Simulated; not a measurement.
A series of calculations on NbN

### One mode

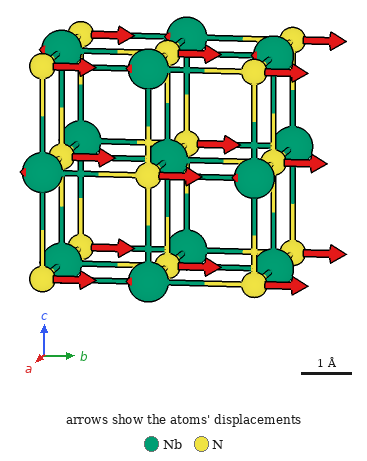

One vibrational mode of crystalline NbN relaxed at −1 GPa at the zone centre. The red arrows give the relative displacements of the atoms. A ball-and-stick model of the conventional cell (4 times the calculation's cell), seen slightly off an axis. Lengths and directions refer to the drawn axes.

These are results of DFT PBEsol, scalar-relativistic, plane waves, PAW, not measurements. (plane-wave cutoff 420 eV; k-point mesh 16 × 16 × 16; occupations fermi dirac; smearing width 0.15 eV; target pressure -1 GPa; no spin polarisation)

The frequencies depend somewhat on the k-mesh and the smearing.

> What mode is this, and where does it lie in the spectrum?

This is the T₁u mode (triply degenerate; one member of the set is drawn) at 402 cm⁻¹, the only optical level, infrared-active by symmetry. The N sublattice moves against the Nb sublattice, along b; it stretches short N–Nb bonds (2.19 Å); the kinetic energy is shared as N 87 %, Nb 13 %. In this calculation the crystal has no gap, so free carriers would screen its infrared response.

### Softest mode

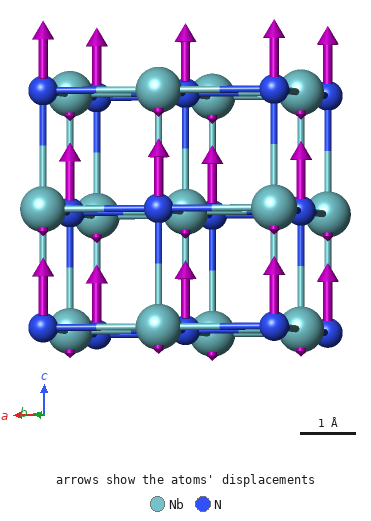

The lowest optical mode of solid NbN relaxed at 16 GPa, space group Fm-3m (No. 225), at the zone centre. The purple arrows give the relative displacements of the atoms. Style: ball-and-stick. Shown: the conventional cell (4 times the calculation's cell), from a free direction. Lengths and directions refer to the drawn axes.

Method: DFT PBE, scalar-relativistic, plane waves, PAW. Set-up: plane-wave cutoff 420 eV; k-point mesh 16 × 16 × 16; occupations fermi dirac; smearing width 0.15 eV; target pressure 16 GPa; no spin polarisation.

The frequencies depend somewhat on the k-mesh and the smearing.

### Is this crystal at a minimum with respect to the drawn distortion?

Yes: this softest mode has a real frequency, and so have all others here. That speaks for this wave vector alone: the rest of the zone isn't judged here. This is the T₁u mode (triply degenerate; one member of the set is drawn) at 435 cm⁻¹, the only optical level, infrared-active by symmetry. The N sublattice moves against the Nb sublattice, along c; it stretches short N–Nb bonds (2.18 Å); the kinetic energy is shared as N 87 %, Nb 13 %. In this calculation the crystal has no gap, so free carriers would screen its infrared response.

### Softest mode

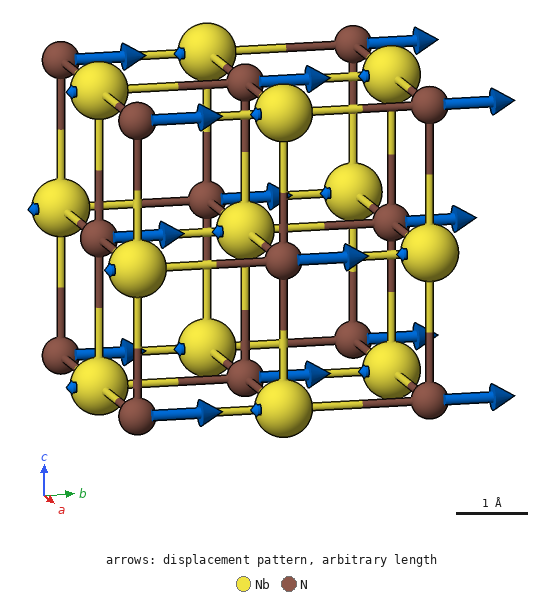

The lowest optical mode of a crystal of NbN relaxed at 30 GPa, space group Fm-3m (No. 225), at the zone centre. The blue arrows give the relative displacements of the atoms. Style: ball-and-stick. Shown: the conventional cell (4 times the calculation's cell), slightly off an axis. Lengths and directions refer to the drawn axes.

These are results of DFT PBE, scalar-relativistic, plane waves, PAW, not measurements. Set-up: plane-wave cutoff 420 eV; k-point mesh 16 × 16 × 16; occupations fermi dirac; smearing width 0.15 eV; target pressure 30 GPa; no spin polarisation.

The frequencies depend somewhat on the k-mesh and the smearing.

Q: Is this crystal at a minimum with respect to the drawn distortion?

A: Yes: this softest mode has a real frequency, and so have all others here. That speaks for this wave vector alone: the rest of the zone isn't judged here. This is the T₁u mode (triply degenerate; one member of the set is drawn) at 478 cm⁻¹, the only optical level, infrared-active by symmetry. The N sublattice moves against the Nb sublattice, along b; it stretches short N–Nb bonds (2.15 Å); the kinetic energy is shared as N 87 %, Nb 13 %. In this calculation the crystal has no gap, so free carriers would screen its infrared response.

Wall-clock times: PBE phonon run (2 runs), 14 to 22 s each; PBEsol phonon run, 24 s. They ran on one thread of AMD EPYC 9R45 (Zen 5) or Intel Xeon Platinum 8488C (Sapphire Rapids). Launch command: `dft run input.yaml --threads 1 --pin off --max-ram 3072MiB --backend cpu --events-out ev --progress --plain --runs-dir out`. The times give a sense of scale, and aren't a controlled comparison. The hosts were shared, so the times are rough. The program was a development build.
